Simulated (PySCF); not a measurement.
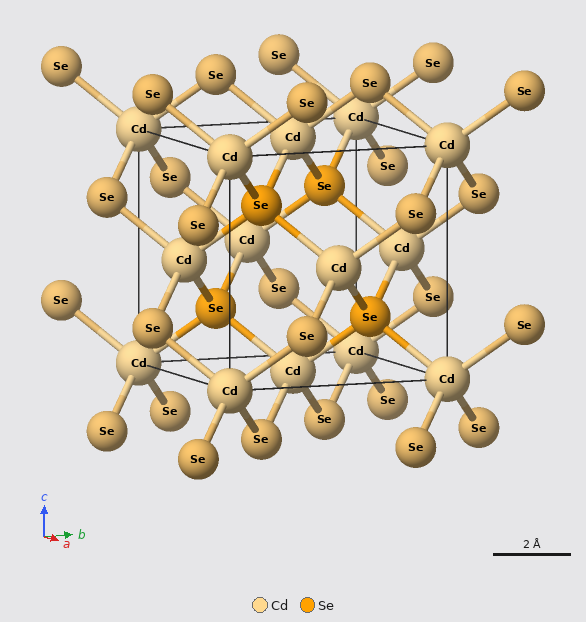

Fig. 1: The structure as given in the input (ball-and-stick view of the cell 4 times as large as that of the calculation, set on its symmetry axes, seen slightly off an axis; neighbours outside the cell are drawn fainter). An atom can appear more than once, as a periodic image.

Electronic-structure run, with input and output: CdSe

- system: CdSe (F-43m, 2 atoms in the cell)
- method: Kohn-Sham DFT of a periodic cell in Gaussian orbitals, PBEsol, DZVP-MOLOPT-SR/GTH-PBE, no spin polarisation (PySCF 2.14.0)

The structure derives from a Materials Project entry. It belongs to a series of runs on one base structure; here: functional = PBEsol.

## Input file
```python
import json
import numpy as np
from pyscf.pbc import gto, scf, dft, df
from pyscf.pbc.tools import pyscf_ase
from ase.spacegroup import crystal

atoms = crystal(['Cd', 'Se'], [[0.0, 0.0, 0.0], [0.25, 0.25, 0.75]],
                spacegroup=216, setting=1, cellpar=[6.1405424, 6.1405424, 6.1405424, 90.0, 90.0, 90.0], primitive_cell=True)  # F-43m: Cd 4a, Se 4d
cell = pyscf_ase.cell_from_ase(atoms)
cell.basis = {'Cd': 'DZVP-MOLOPT-SR-GTH-q12', 'Se': 'DZVP-MOLOPT-SR-GTH-q6'}
cell.pseudo = {'Cd': 'GTH-PBE-q12', 'Se': 'GTH-PBE-q6'}
cell.ke_cutoff = 78  # hartree
cell.exp_to_discard = 0.02
cell.precision = 1e-08
cell.space_group_symmetry = True
cell.symmorphic = False
cell.max_memory = 5880  # MB
cell.verbose = 4
cell.build()

res = {}
kpts = cell.make_kpts([2, 2, 2], space_group_symmetry=True, time_reversal_symmetry=True)
cell.space_group_symmetry = False  # the mesh holds the operations; no search on the supercells of the integral code
mf = dft.KRKS(cell, kpts, xc='pbesol')
mf = mf.multigrid_numint()
mf = mf.smearing(sigma=0.00183747, method='fermi')  # hartree
mf.conv_tol = 1e-07
mf.max_cycle = 60

atoms.calc = pyscf_ase.PySCF(method=mf)
print('ASE energy = %.8f eV' % atoms.get_potential_energy())
mf = atoms.calc.method_scan
res.update(converged=bool(mf.converged), e_tot=mf.e_tot, nelec=cell.nelectron, nao=cell.nao, mesh=list(map(int, cell.mesh)), a=cell.lattice_vectors().tolist(), coords=cell.atom_coords().tolist(),
           mo_energy=[np.real(x).tolist() for x in mf.mo_energy], mo_occ=[np.real(x).tolist() for x in mf.mo_occ])
res.update(e_free=mf.e_free, e_zero=mf.e_zero)
res.update(kpts=kpts.kpts_scaled_ibz.tolist(), weights=kpts.weights_ibz.tolist())
res['parts'] = {k: float(np.real(v)) for k, v in mf.scf_summary.items() if np.isscalar(v)}
json.dump(res, open('results.json', 'w'))
if not mf.converged:
    raise SystemExit('SCF not converged')

print('levels (eV)')
for i, kp in enumerate(res['kpts'][:40]):
    print('k %7.4f %7.4f %7.4f  ' % tuple(kp), ' '.join('%.3f' % (x * 27.211386) for x in res['mo_energy'][i][:14]))

mf = mf.to_khf()  # unfold to the whole mesh
kpts = mf.kpts
# Mulliken populations
dm, s = np.asarray(mf.make_rdm1()), np.asarray(mf.get_ovlp())
sites = cell.aoslice_by_atom()[:, 2:]
tot = np.einsum('kij,kji->i', dm, s).real / len(kpts)
res['mulliken'] = [cell.atom_charge(i) - tot[a0:a1].sum() for i, (a0, a1) in enumerate(sites)]
print('Mulliken charges', np.round(res['mulliken'], 5))

path = pyscf_ase.bandpath(cell, npoints=40)
scaled = path.kpts
e_kn = mf.get_bands(cell.get_abs_kpts(scaled))[0]
res.update(band_k=np.asarray(scaled).tolist(), bands=np.asarray(e_kn).real.tolist())
for kp, e in zip(scaled, np.asarray(e_kn).real):
    print('k %7.4f %7.4f %7.4f  ' % tuple(kp), ' '.join('%8.3f' % (x * 27.211386) for x in e[:15]))
res['done'] = True
json.dump(res, open('results.json', 'w'))
```

Launch command:
```bash
OMP_NUM_THREADS=4 python -u run.py > log
```

## Log
```
Discarded 0 diffused primitive functions, 0 contracted functions

PySCF version 2.14.0

[INPUT] verbose = 4
[INPUT] num. atoms = 2
[INPUT] num. electrons = 18
[INPUT] charge = 0
[INPUT] spin (= nelec alpha-beta = 2S) = 0
[INPUT] symmetry False subgroup None
[INPUT] Mole.unit = angstrom
[INPUT] Symbol           X                Y                Z      unit          X                Y                Z       unit  Magmom
[INPUT]  1 Cd     0.000000000000   0.000000000000   0.000000000000 AA    0.000000000000   0.000000000000   0.000000000000 Bohr   0.0
[INPUT]  2 Se     4.605406800000   4.605406800000   4.605406800000 AA    8.702957544210   8.702957544210   8.702957544210 Bohr   0.0

nuclear repulsion = -40.5359592520263
number of shells = 7
number of NR pGTOs = 116
number of NR cGTOs = 38
basis = {'Cd': 'DZVP-MOLOPT-SR-GTH-q12', 'Se': 'DZVP-MOLOPT-SR-GTH-q6'}
ecp = {}
lattice vectors  a1 [0.000000000, 5.801971696, 5.801971696]
                 a2 [5.801971696, 0.000000000, 5.801971696]
                 a3 [5.801971696, 5.801971696, 0.000000000]
dimension = 3
low_dim_ft_type = None
Cell volume = 390.622
exp_to_discard = 0.02
rcut = 30.34398964423145 (nimgs = [5 5 5])
precision = 1e-08
pseudo = {'Cd': 'GTH-PBE-q12', 'Se': 'GTH-PBE-q6'}
ke_cutoff = 78
    = [35 35 35] mesh (42875 PWs)
[Cell] Point group symbol:  -43m
time reversal: True
k-points in IBZ                         weights
  0:  0.000000,  0.000000,  0.000000    1/8
  1:  0.500000,  0.500000,  0.000000    3/8
  2:  0.500000,  0.500000,  0.500000    4/8
Create scanner for <class 'pyscf.pbc.scf.smearing.SmearingKsymAdaptedKRKS'>
Set new lattice vectors
[[0.        3.0702712 3.0702712]
 [3.0702712 0.        3.0702712]
 [3.0702712 3.0702712 0.       ]]
New geometry
   1 Cd     0.000000000000   0.000000000000   0.000000000000 AA    0.000000000000   0.000000000000   0.000000000000 Bohr
   2 Se     4.605406800000   4.605406800000   4.605406800000 AA    8.702957544210   8.702957544210   8.702957544210 Bohr
Discarded 0 diffused primitive functions, 0 contracted functions
time reversal: True
k-points in IBZ                         weights
  0:  0.000000,  0.000000,  0.000000    1/8
  1: -0.000000, -0.000000,  0.500000    1/8
  2:  0.000000,  0.500000,  0.000000    1/8
  3:  0.000000,  0.500000,  0.500000    1/8
  4:  0.500000,  0.000000,  0.000000    1/8
  5:  0.500000,  0.000000,  0.500000    1/8
  6:  0.500000,  0.500000,  0.000000    1/8
  7:  0.500000,  0.500000,  0.500000    1/8
time reversal: True
k-points in IBZ                         weights
  0:  0.000000,  0.000000,  0.000000    1/8
  1: -0.000000, -0.000000,  0.500000    1/8
  2:  0.000000,  0.500000,  0.000000    1/8
  3:  0.000000,  0.500000,  0.500000    1/8
  4:  0.500000,  0.000000,  0.000000    1/8
  5:  0.500000, -0.000000,  0.500000    1/8
  6:  0.500000,  0.500000,  0.000000    1/8
  7:  0.500000,  0.500000,  0.500000    1/8

******** <class 'pyscf.scf.hf.SmearingKsymAdaptedKRKS_Scanner'> ********
method = SmearingKsymAdaptedKRKS_Scanner
initial guess = minao
damping factor = 0
level_shift factor = 0
DIIS = <class 'pyscf.scf.diis.CDIIS'>
diis_start_cycle = 1
diis_space = 8
diis_damp = 0
SCF conv_tol = 1e-07
SCF conv_tol_grad = None
SCF max_cycles = 60
direct_scf = True
direct_scf_tol = 1e-13

******** PBC SCF flags ********
N kpts (BZ) = 8
N kpts (IBZ) = 8
Exchange divergence treatment (exxdiv) = ewald
    madelung (= occupied orbital energy shift) = 0.19755620650322747
    Total energy shift due to Ewald probe charge = -1/2 * Nelec*madelung = -1.77800585853
DF object = <pyscf.pbc.df.fft.FFTDF object>
XC functionals = pbesol
small_rho_cutoff = 0
Uniform grid, mesh = [35 35 35]
Set gradient conv threshold to 0.000316228
nelec by numeric integration = 18.000471902150895
init E= -55.4582217743263
    sigma = 0.00183747  Optimized mu = 0.197058765394  entropy = 0.0283925815562
nelec by numeric integration = 17.99999999998417
    Total E(T) = -55.3748854604506  Free energy = -55.3749376309674  E0 = -55.374911545709
cycle= 1 E= -55.3748854604506  delta_E= 0.0833  |g|= 0.442  |ddm|= 6.66
    sigma = 0.00183747  Optimized mu = 0.214748409042  entropy = 0.482859606785
nelec by numeric integration = 18.0000000000215
    Total E(T) = -55.3632517747737  Free energy = -55.3641390148153  E0 = -55.3636953947945
cycle= 2 E= -55.3632517747737  delta_E= 0.0116  |g|= 0.577  |ddm|= 4.86
    sigma = 0.00183747  Optimized mu = 0.197371480537  entropy = 0.180556666887
nelec by numeric integration = 18.00000000000444
    Total E(T) = -55.3883518556796  Free energy = -55.3886836231383  E0 = -55.3885177394089
cycle= 3 E= -55.3883518556796  delta_E= -0.0251  |g|= 0.0534  |ddm|=  3.9
    sigma = 0.00183747  Optimized mu = 0.200737778212  entropy = 0.279178456113
nelec by numeric integration = 18.000000000001165
    Total E(T) = -55.3884694510398  Free energy = -55.3889824330776  E0 = -55.3887259420587
cycle= 4 E= -55.3884694510398  delta_E= -0.000118  |g|= 0.00577  |ddm|= 0.364
    sigma = 0.00183747  Optimized mu = 0.2007309392  entropy = 0.278314120369
nelec by numeric integration = 18.00000000000174
    Total E(T) = -55.3884738098752  Free energy = -55.3889852037219  E0 = -55.3887295067985
cycle= 5 E= -55.3884738098752  delta_E= -4.36e-06  |g|= 6.87e-05  |ddm|= 0.0273
    sigma = 0.00183747  Optimized mu = 0.200736814105  entropy = 0.278168948106
nelec by numeric integration = 18.000000000001734
    Total E(T) = -55.3884740768707  Free energy = -55.3889852039677  E0 = -55.3887296404192
cycle= 6 E= -55.3884740768707  delta_E= -2.67e-07  |g|= 2.02e-05  |ddm|= 0.000583
    sigma = 0.00183747  Optimized mu = 0.20073840363  entropy = 0.278190156399
nelec by numeric integration = 18.000000000001734
    Total E(T) = -55.3884740379361  Free energy = -55.3889852040028  E0 = -55.3887296209695
cycle= 7 E= -55.3884740379361  delta_E= 3.89e-08  |g|= 3.47e-06  |ddm|= 0.00011
    sigma = 0.00183747  Optimized mu = 0.200738548763  entropy = 0.27819487256
nelec by numeric integration = 18.000000000001737
    Total E(T) = -55.3884740292701  Free energy = -55.3889852040025  E0 = -55.3887296166363
Extra cycle  E= -55.3884740292701  delta_E= 8.67e-09  |g|= 4.23e-06  |ddm|= 7.38e-05
converged SCF energy = -55.3884740292701
ASE energy = -1507.19714787 eV
levels (eV)
k  0.0000  0.0000  0.0000   -7.078 -2.841 -2.841 -2.841 -2.508 -2.508 5.322 5.322 5.322 5.541 10.934 10.934 10.934 16.489
k -0.0000 -0.0000  0.5000   -6.710 -2.756 -2.756 -2.484 -2.484 -2.204 0.827 4.551 4.551 7.403 11.468 11.468 12.564 16.235
k  0.0000  0.5000  0.0000   -6.710 -2.756 -2.756 -2.484 -2.484 -2.204 0.827 4.551 4.551 7.403 11.468 11.468 12.564 16.235
k  0.0000  0.5000  0.5000   -6.594 -2.669 -2.604 -2.604 -2.450 -2.136 1.105 3.428 3.429 8.106 8.856 14.426 15.370 15.371
k  0.5000  0.0000  0.0000   -6.710 -2.756 -2.756 -2.484 -2.484 -2.204 0.827 4.551 4.551 7.403 11.468 11.468 12.564 16.235
k  0.5000 -0.0000  0.5000   -6.594 -2.669 -2.604 -2.604 -2.450 -2.136 1.105 3.428 3.429 8.106 8.856 14.426 15.370 15.371
k  0.5000  0.5000  0.0000   -6.594 -2.669 -2.604 -2.604 -2.450 -2.136 1.105 3.428 3.429 8.106 8.856 14.426 15.370 15.371
k  0.5000  0.5000  0.5000   -6.710 -2.756 -2.756 -2.484 -2.484 -2.205 0.826 4.551 4.551 7.403 11.468 11.468 12.564 16.235
Mulliken charges [ 0.46802 -0.46802]
nelec by numeric integration = 18.00000000000174
k  0.0000  0.0000  0.0000     -7.078   -2.841   -2.841   -2.841   -2.508   -2.508    5.322    5.322    5.322    5.541   10.934   10.934   10.934   16.489   16.489
k  0.1000  0.0000  0.1000     -7.032   -2.821   -2.821   -2.814   -2.515   -2.503    4.203    5.082    5.082    6.743   10.498   11.290   11.290   14.956   16.625
k  0.2000  0.0000  0.2000     -6.911   -2.766   -2.766   -2.733   -2.525   -2.488    3.101    4.540    4.540    7.963    9.636   12.197   12.198   13.449   17.059
k  0.3000  0.0000  0.3000     -6.761   -2.693   -2.693   -2.657   -2.470   -2.453    2.138    3.976    3.976    8.547    9.034   13.070   13.407   13.407   17.871
k  0.4000  0.0000  0.4000     -6.640   -2.661   -2.629   -2.629   -2.456   -2.252    1.402    3.573    3.573    8.254    8.926   13.820   14.678   14.678   19.098
k  0.5000  0.0000  0.5000     -6.594   -2.669   -2.604   -2.604   -2.450   -2.136    1.105    3.428    3.429    8.106    8.856   14.426   15.370   15.371   18.960
k  0.5000  0.1250  0.6250     -6.596   -2.669   -2.640   -2.579   -2.467   -2.073    1.152    3.224    3.225    8.871    9.464   13.531   13.771   15.524   18.915
k  0.5000  0.2500  0.7500     -6.597   -2.670   -2.670   -2.539   -2.499   -2.015    1.205    3.028    3.044   10.311   10.324   11.466   12.818   15.653   18.311
k  0.3750  0.3750  0.7500     -6.606   -2.695   -2.641   -2.568   -2.478   -2.052    1.174    2.730    3.764    8.734   10.377   13.618   13.764   13.819   17.141
k  0.3125  0.3125  0.6250     -6.641   -2.716   -2.681   -2.531   -2.500   -2.103    1.254    2.744    4.123    8.983   10.934   12.489   12.890   14.661   15.856
k  0.2500  0.2500  0.5000     -6.715   -2.733   -2.726   -2.517   -2.516   -2.284    1.576    3.187    4.520    8.852   10.993   11.573   12.189   14.940   16.788
k  0.1875  0.1875  0.3750     -6.826   -2.770   -2.756   -2.571   -2.521   -2.461    2.235    3.863    4.876    8.247   10.814   11.514   11.681   14.525   16.606
k  0.1250  0.1250  0.2500     -6.947   -2.807   -2.791   -2.719   -2.518   -2.498    3.166    4.580    5.133    7.442   10.627   11.294   11.626   14.737   15.712
k  0.0625  0.0625  0.1250     -7.042   -2.832   -2.826   -2.812   -2.511   -2.506    4.269    5.123    5.277    6.513   10.784   11.029   11.199   15.564   16.048
k  0.0000  0.0000  0.0000     -7.078   -2.841   -2.841   -2.841   -2.508   -2.508    5.322    5.322    5.322    5.541   10.934   10.934   10.934   16.489   16.489
k  0.1000  0.1000  0.1000     -7.043   -2.830   -2.830   -2.811   -2.509   -2.509    4.262    5.234    5.234    6.459   10.853   11.078   11.078   15.851   15.851
k  0.2000  0.2000  0.2000     -6.953   -2.805   -2.805   -2.714   -2.508   -2.508    3.079    5.022    5.022    7.151   10.929   11.369   11.369   15.387   15.387
k  0.3000  0.3000  0.3000     -6.839   -2.778   -2.778   -2.539   -2.501   -2.501    1.989    4.787    4.787    7.402   11.522   11.526   11.526   15.725   15.725
k  0.4000  0.4000  0.4000     -6.746   -2.761   -2.761   -2.490   -2.490   -2.320    1.158    4.614    4.614    7.417   11.502   11.502   12.260   15.976   16.888
k  0.5000  0.5000  0.5000     -6.710   -2.756   -2.756   -2.484   -2.484   -2.205    0.826    4.551    4.551    7.403   11.468   11.468   12.564   16.235   18.220
k  0.5312  0.4375  0.5312     -6.698   -2.750   -2.743   -2.495   -2.485   -2.185    0.879    4.153    4.460    7.854   11.112   11.689   12.679   16.450   17.562
k  0.5625  0.3750  0.5625     -6.666   -2.733   -2.710   -2.520   -2.487   -2.136    1.016    3.422    4.234    8.614   10.723   12.292   12.626   15.492   17.156
k  0.5938  0.3125  0.5938     -6.629   -2.711   -2.669   -2.546   -2.486   -2.079    1.154    2.852    3.972    8.866   10.721   12.725   13.110   14.458   16.850
k  0.6250  0.2500  0.6250     -6.606   -2.695   -2.641   -2.568   -2.478   -2.052    1.174    2.730    3.764    8.734   10.377   13.618   13.764   13.819   17.141
k  0.5625  0.2500  0.6875     -6.602   -2.685   -2.654   -2.554   -2.487   -2.036    1.190    2.811    3.468    9.341   10.389   12.338   13.287   15.069   17.643
k  0.5000  0.2500  0.7500     -6.597   -2.670   -2.670   -2.539   -2.499   -2.015    1.205    3.028    3.044   10.311   10.324   11.466   12.818   15.653   18.311
k  0.5000  0.3000  0.7000     -6.608   -2.688   -2.666   -2.539   -2.497   -2.037    1.204    2.847    3.426    9.963   10.414   11.546   13.263   15.020   17.738
k  0.5000  0.3500  0.6500     -6.637   -2.712   -2.684   -2.533   -2.493   -2.088    1.134    3.030    3.860    9.363   10.441   11.880   13.627   14.400   17.486
k  0.5000  0.4000  0.6000     -6.671   -2.735   -2.717   -2.514   -2.488   -2.145    0.992    3.558    4.230    8.587   10.691   12.043   12.815   15.555   17.513
k  0.5000  0.4500  0.5500     -6.699   -2.751   -2.745   -2.493   -2.485   -2.188    0.872    4.206    4.470    7.799   11.149   11.656   12.675   16.450   17.519
k  0.5000  0.5000  0.5000     -6.710   -2.756   -2.756   -2.484   -2.484   -2.205    0.826    4.551    4.551    7.403   11.468   11.468   12.564   16.235   18.220
k  0.4750  0.4750  0.5500     -6.702   -2.752   -2.748   -2.491   -2.485   -2.192    0.861    4.281    4.492    7.709   11.215   11.611   12.658   16.434   17.667
k  0.4500  0.4500  0.6000     -6.680   -2.740   -2.725   -2.509   -2.486   -2.158    0.955    3.716    4.335    8.334   10.831   12.013   12.672   15.965   17.373
k  0.4250  0.4250  0.6500     -6.651   -2.724   -2.693   -2.531   -2.487   -2.113    1.079    3.155    4.128    8.798   10.702   12.594   12.607   15.043   16.985
k  0.4000  0.4000  0.7000     -6.623   -2.707   -2.662   -2.551   -2.485   -2.069    1.168    2.787    3.923    8.851   10.696   12.848   13.274   14.287   16.848
k  0.3750  0.3750  0.7500     -6.606   -2.695   -2.641   -2.568   -2.478   -2.052    1.174    2.730    3.764    8.734   10.377   13.618   13.764   13.819   17.141
k  0.6250  0.2500  0.6250     -6.606   -2.695   -2.641   -2.568   -2.478   -2.052    1.174    2.730    3.764    8.734   10.377   13.618   13.764   13.819   17.141
k  0.5833  0.1667  0.5833     -6.597   -2.679   -2.621   -2.592   -2.464   -2.080    1.145    2.979    3.583    8.517    9.593   13.943   14.439   14.512   18.138
k  0.5417  0.0833  0.5417     -6.594   -2.670   -2.608   -2.603   -2.454   -2.119    1.117    3.285    3.468    8.262    9.022   14.275   15.096   15.114   19.016
k  0.5000  0.0000  0.5000     -6.594   -2.669   -2.604   -2.604   -2.450   -2.136    1.105    3.428    3.429    8.106    8.856   14.426   15.370   15.371   18.960
```

## Key numbers

| quantity | value |
| --- | --- |
| outcome | converged |
| space group (tolerance 0.01 Å) | F-43m (216) |
| electrons treated | 18 |
| free energy | −1507.2111 eV |
| total energy | −1507.1972 eV |
| Fermi energy | 5.462 eV |
| gap on the k-point mesh | 0.22 eV |
| gap on the band path | 0.22 eV |
| hardware | 4 threads of Intel Xeon @ 2.50GHz (Skylake/Cascade Lake), 189 GiB of memory available, shared host |
| wall time | 5.4 min (CPU time 21 min) |
| peak memory | 0.87 GiB |

## Notes

Points of doubt noted for this run: coarse mesh. The mesh needn't hold the band edges, so the true gap of this method can differ. The k-point mesh may be coarse for a cell of this size, so the results may not be converged.
